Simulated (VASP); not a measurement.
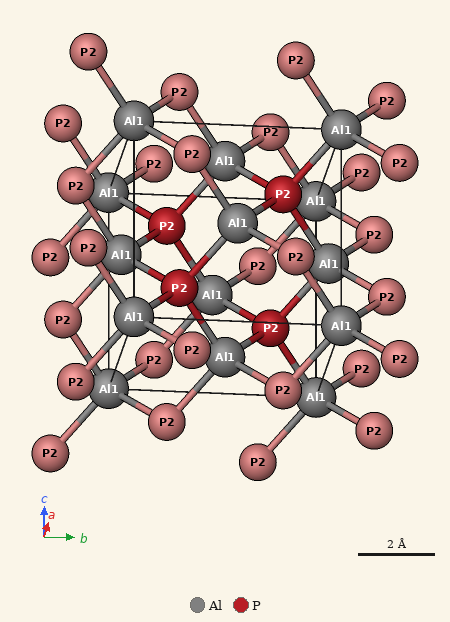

**Figure 1.** The input geometry (ball-and-stick view of the cell 4 times as large as that of the calculation, set on its symmetry axes, seen at an oblique angle; neighbours outside the cell are drawn fainter; atoms are numbered from 1 in the order of the input). Near neighbours in the crystal (not all of them lie inside the picture): Al has 4 P at 2.38 Å; P has 4 Al at 2.38 Å.

## Run report: AlP, dielectric calculation (part 1 of 2)

- system: AlP (F-43m, 2 atoms in the cell)
- method: Kohn-Sham DFT of a periodic cell, PBE, VASP PAW PBE potentials, recommended, no spin polarisation (VASP 6.6.1)

The structure derives from a Materials Project entry.

**OSZICAR**
```
N       E                     dE             d eps       ncg     rms          rms(c)
DAV:   1     0.106855332169E+02    0.10686E+02   -0.28854E+03   760   0.662E+02
DAV:   2    -0.102753240628E+02   -0.20961E+02   -0.20159E+02  1088   0.871E+01
DAV:   3    -0.107170059950E+02   -0.44168E+00   -0.44168E+00   984   0.167E+01
DAV:   4    -0.107190131017E+02   -0.20071E-02   -0.20071E-02  1256   0.124E+00
DAV:   5    -0.107190154290E+02   -0.23273E-05   -0.23273E-05   976   0.378E-02    0.441E+00
DAV:   6    -0.104174089760E+02    0.30161E+00   -0.74584E-01   800   0.399E+00    0.283E+00
DAV:   7    -0.103769502953E+02    0.40459E-01   -0.22515E-01   992   0.239E+00    0.142E+00
DAV:   8    -0.103772895242E+02   -0.33923E-03   -0.14610E-02   880   0.793E-01    0.230E-01
DAV:   9    -0.103772947091E+02   -0.51850E-05   -0.47845E-04  1136   0.166E-01    0.109E-01
DAV:  10    -0.103774785016E+02   -0.18379E-03   -0.27728E-04   792   0.118E-01    0.187E-02
[... 103 further cycles ...]
RMM:   2    -0.486770499548E-01    0.10678E-02   -0.90930E-04  4369   0.270E-01    0.111E-01
RMM:   3    -0.490113913436E-01   -0.33434E-03   -0.15043E-04  4342   0.771E-02    0.601E-02
RMM:   4    -0.495491176039E-01   -0.53773E-03   -0.13474E-04  4286   0.639E-02    0.141E-02
RMM:   5    -0.495490393197E-01    0.78284E-07   -0.59337E-06  4595   0.197E-02    0.605E-03
RMM:   6    -0.495502462687E-01   -0.12069E-05   -0.49919E-07  4755   0.272E-03    0.486E-03
RMM:   7    -0.495515314525E-01   -0.12852E-05   -0.28193E-07  4468   0.188E-03    0.162E-04
RMM:   8    -0.495517603882E-01   -0.22894E-06   -0.14813E-08  4898   0.298E-04    0.145E-04
RMM:   9    -0.495513560227E-01    0.40437E-06   -0.14289E-08  4590   0.136E-04    0.527E-05
RMM:  10    -0.495516025266E-01   -0.24650E-06    0.11328E-08  4886   0.321E-05    0.697E-06
RMM:  11    -0.495516056247E-01   -0.30980E-08    0.12743E-08  4938   0.848E-06    0.222E-06
 Linear response finished
```

**Parts of OUTCAR**
```
SYSTEM = AlP
   PREC = Accurate
   ENCUT = 450
   EDIFF = 1E-8
   ISMEAR = 0
   LREAL = .False.
   LASPH = .True.
   NELM = 120
   ISIF = 2
   GGA = PE
   LEPSILON = .True.
   IBRION = 8

 ion  position               nearest neighbor table
   1  0.000  0.000  0.000-   2 2.38   2 2.38   2 2.38   2 2.38
   2  0.250  0.250  0.250-   1 2.38   1 2.38   1 2.38   1 2.38

  LATTYP: Found a face centered cubic cell.
 ALAT       =     5.5057417094

  Lattice vectors:

 A1 = (   0.0000000000,   2.7528708547,   2.7528708547)
 A2 = (   2.7528708547,   0.0000000000,   2.7528708547)
 A3 = (   2.7528708547,   2.7528708547,   0.0000000000)

Analysis of symmetry for initial positions (statically):
=====================================================================
 Subroutine PRICEL returns:
 Original cell was already a primitive cell.

 Routine SETGRP: Setting up the symmetry group for a
 face centered cubic supercell.

 Subroutine GETGRP returns: Found 24 space group operations
 (whereof 24 operations were pure point group operations)
 out of a pool of 48 trial point group operations.

The static configuration has the point symmetry T_d .

Analysis of symmetry for dynamics (positions and initial velocities):
=====================================================================
 Subroutine PRICEL returns:
 Original cell was already a primitive cell.

 Routine SETGRP: Setting up the symmetry group for a
 face centered cubic supercell.

 Subroutine GETGRP returns: Found 24 space group operations
 (whereof 24 operations were pure point group operations)
 out of a pool of 48 trial point group operations.

The dynamic configuration has the point symmetry T_d .

 Subroutine INISYM returns: Found 24 space group operations
 (whereof 24 operations are pure point group operations),
 and found     1 'primitive' translations

----------------------------------------------------------------------------------------

                                     Primitive cell

  volume of cell :      41.7242

  direct lattice vectors                    reciprocal lattice vectors
     0.000000000  2.752870855  2.752870855    -0.181628571  0.181628571  0.181628571
     2.752870855  0.000000000  2.752870855     0.181628571 -0.181628571  0.181628571
     2.752870855  2.752870855  0.000000000     0.181628571  0.181628571 -0.181628571

  length of vectors
     3.893147298  3.893147298  3.893147298     0.314589913  0.314589913  0.314589913

  position of ions in fractional coordinates (direct lattice)
     0.000000000  0.000000000  0.000000000
     0.250000000  0.250000000  0.250000000

  ion indices of the primitive-cell ions
   primitive index   ion index
                 1           1
                 2           2

----------------------------------------------------------------------------------------

 KPOINTS: Automatic mesh

Automatic generation of k-mesh.
 Grid dimensions read from file:
 generate k-points for:   10   10   10

 Generating k-lattice:

  Cartesian coordinates                     Fractional coordinates (reciprocal lattice)
    -0.018162857  0.018162857  0.018162857     0.100000000  0.000000000  0.000000000
     0.018162857 -0.018162857  0.018162857     0.000000000  0.100000000  0.000000000
     0.018162857  0.018162857 -0.018162857     0.000000000  0.000000000  0.100000000

  Length of vectors
     0.031458991  0.031458991  0.031458991

  Shift w.r.t. Gamma in fractional coordinates (k-lattice)
     0.000000000  0.000000000  0.000000000

 Subroutine IBZKPT returns following result:
 ===========================================

 Found     47 irreducible k-points:

 Following reciprocal coordinates:
            Coordinates               Weight
  0.000000  0.000000  0.000000      1.000000
  0.100000  0.000000  0.000000      8.000000
  0.200000  0.000000  0.000000      8.000000
  0.300000  0.000000  0.000000      8.000000
  0.400000  0.000000  0.000000      8.000000
  0.500000  0.000000  0.000000      4.000000
  0.100000  0.100000  0.000000      6.000000
  0.200000  0.100000  0.000000     24.000000
  0.300000  0.100000  0.000000     24.000000
  0.400000  0.100000  0.000000     24.000000
  0.500000  0.100000  0.000000     24.000000
 -0.400000  0.100000  0.000000     24.000000
 -0.300000  0.100000  0.000000     24.000000
 -0.200000  0.100000  0.000000     24.000000
 -0.100000  0.100000  0.000000     12.000000
  0.200000  0.200000  0.000000      6.000000
  0.300000  0.200000  0.000000     24.000000
  0.400000  0.200000  0.000000     24.000000
  0.500000  0.200000  0.000000     24.000000
 -0.400000  0.200000  0.000000     24.000000
 -0.300000  0.200000  0.000000     24.000000
 -0.200000  0.200000  0.000000     12.000000
  0.300000  0.300000  0.000000      6.000000
  0.400000  0.300000  0.000000     24.000000
 [... further k-points ...]
   k-points           NKPTS =     47   k-points in BZ     NKDIM =     47   number of bands    NBANDS=      8
   number of dos      NEDOS =    301   number of ions     NIONS =      2
   total plane-waves  NPLWV =  21952
   dimension x,y,z NGX =    28 NGY =   28 NGZ =   28
   dimension x,y,z NGXF=    56 NGYF=   56 NGZF=   56
   ions per type =               1   1
   NGX,Y,Z   is equivalent  to a cutoff of  11.96, 11.96, 11.96 a.u.
   NGXF,Y,Z  is equivalent  to a cutoff of  23.91, 23.91, 23.91 a.u.
 SYSTEM =  AlP
   PREC   = accura    normal or accurate (medium, high low for compatibility)
   ISTART =      0    job   : 0-new  1-cont  2-samecut
   ICHARG =      2    charge: 1-file 2-atom 10-const
   ISPIN  =      1    spin polarized calculation?
   LNONCOLLINEAR =      F non collinear calculations
   LSORBIT =      F    spin-orbit coupling
   LASPH  =      T    aspherical Exc in radial PAW
   ENCUT  =  450.0 eV  33.07 Ry    5.75 a.u.   6.73  6.73  6.73*2*pi/ulx,y,z
   NELM   =    120;   NELMIN=  2; NELMDL= -5     # of ELM steps
   EDIFF  = 0.1E-07   stopping-criterion for ELM
   LREAL  =      F    real-space projection
   EDIFFG = 0.1E-06   stopping-criterion for IOM
   NSW    =      1    number of steps for IOM
   IBRION =      8    ionic relax: 0-MD 1-quasi-New 2-CG
   NFREE  =      0    steps in history (QN), initial steepest desc. (CG)
   ISIF   =      2    stress and relaxation
   ISYM   =      2    0-nonsym 1-usesym 2-fastsym
   POTIM  = 0.5000    time-step for ionic-motion
   TEBEG  =    0.0;   TEEND  =   0.0 temperature during run
   PSTRESS=    0.0 pullay stress
   NELECT =       8.0000    total number of electrons
   NUPDOWN=      -1.0000    fix difference up-down
   EMIN   =  10.00;   EMAX   =-10.00  energy-range for DOS
   EFERMI =   0.00;   METHOD = LEGACY
   ISMEAR =     0;   SIGMA  =   0.02  broadening in eV -4-tet -1-fermi 0-gaus
   EFERMI_NEDOS =   21; number of points for ismear=-14 and -15
   IALGO  =     38    algorithm
   IMIX   =      4    mixing-type and parameters
     AMIX     =   0.40;   BMIX     =  1.00
     AMIX_MAG =   1.60;   BMIX_MAG =  1.00
  volume/ion in A,a.u.               =      20.86       140.78
  Fermi-wavevector in a.u.,A,eV,Ry     =   0.944008  1.783916 12.124846  0.891151
  Thomas-Fermi vector in A             =   2.071771
   LORBIT       =      0    0 simple, 1 ext, 2 COOP (PROOUT), +10 PAW based schemes
   GGA     = PE    functional components
   LHFCALC =     F    Hartree Fock is set to
   AEXX    =    0.0000 exact exchange contribution
   IVDW    =     0    specifies the selected vdW correction
   LEPSILON=     T    determine dielectric tensor
   LRPA    =     F    only Hartree local field effects (RPA)
 non-spin polarized calculation
 Gauss-broadening in eV      SIGMA  =   0.02
  energy-cutoff  :      450.00
  volume of cell :       41.72
 maximum number of plane-waves:       934
   NGX = 13   NGY = 13   NGZ = 13

--------------------------------------- Ionic step        1  -------------------------------------------

 number of electron       8.0000001 magnetization

 E-fermi :   4.4363     XC(G=0):  -9.1121     alpha+bet :-11.1749

 val. band max:        4.3533872496   @ k =   0.0000   0.0000   0.0000
 cond. band min:       5.9816754767   @ k =   0.5000   0.5000   0.0000
 fundamental gap:      1.6282882271
 Fermi energy:         4.4363094870

 k-point     1 :       0.0000    0.0000    0.0000
  band No.  band energies     occupation
      1      -7.0102      2.00000
      2       4.3534      2.00000
      3       4.3534      2.00000
      4       4.3534      2.00000
      5       7.4460      0.00000
      6       8.8800      0.00000
      7       8.8800      0.00000
      8       8.8800      0.00000

 k-point     2 :       0.1000    0.0000    0.0000
  band No.  band energies     occupation
      1      -6.9025      2.00000
      2       3.4996      2.00000
      3       4.2569      2.00000
      4       4.2569      2.00000
      5       7.8780      0.00000
      6       9.0685      0.00000
      7       9.0685      0.00000
      8       9.1126      0.00000

 k-point     3 :       0.2000    0.0000    0.0000
  band No.  band energies     occupation
      1      -6.5916      2.00000
      2       1.9829      2.00000
      3       4.0376      2.00000
      4       4.0376      2.00000
      5       7.7573      0.00000
      6       9.4017      0.00000
      7       9.4017      0.00000
      8      10.3764      0.00000

 k-point     4 :       0.3000    0.0000    0.0000
  band No.  band energies     occupation
      1      -6.1251      2.00000
      2       0.5178      2.00000
      3       3.8136      2.00000
      4       3.8136      2.00000
      5       7.4100      0.00000
      6       9.4346      0.00000
      7       9.4346      0.00000
      8      11.8070      0.00000

 k-point     5 :       0.4000    0.0000    0.0000
  band No.  band energies     occupation
      1      -5.6312      2.00000
      2      -0.6093      2.00000
      3       3.6589      2.00000
      4       3.6589      2.00000
      5       7.1618      0.00000
      6       9.2556      0.00000
      7       9.2556      0.00000
      8      12.4960      0.00000

 [... the levels of 18 k-points are left out ...]

 k-point    24 :       0.4000    0.3000    0.0000
  band No.  band energies     occupation
      1      -5.4162      2.00000
      2       0.1060      2.00000
      3       2.3431      2.00000
      4       2.6547      2.00000
      5       6.7636      0.00000
      6       7.7996      0.00000
      7      12.2009      0.00000
      8      12.4987      0.00000

 [... further k-points ...]
```

Timing: the VASP run behind this (2 atoms in its input) took 1.8 min of wall time on 2 MPI ranks of Intel Xeon Platinum 8488C (Sapphire Rapids). Command: `mpirun -np 2 vasp_std > vasp.out`. The host was shared with other jobs, which can slow a run.
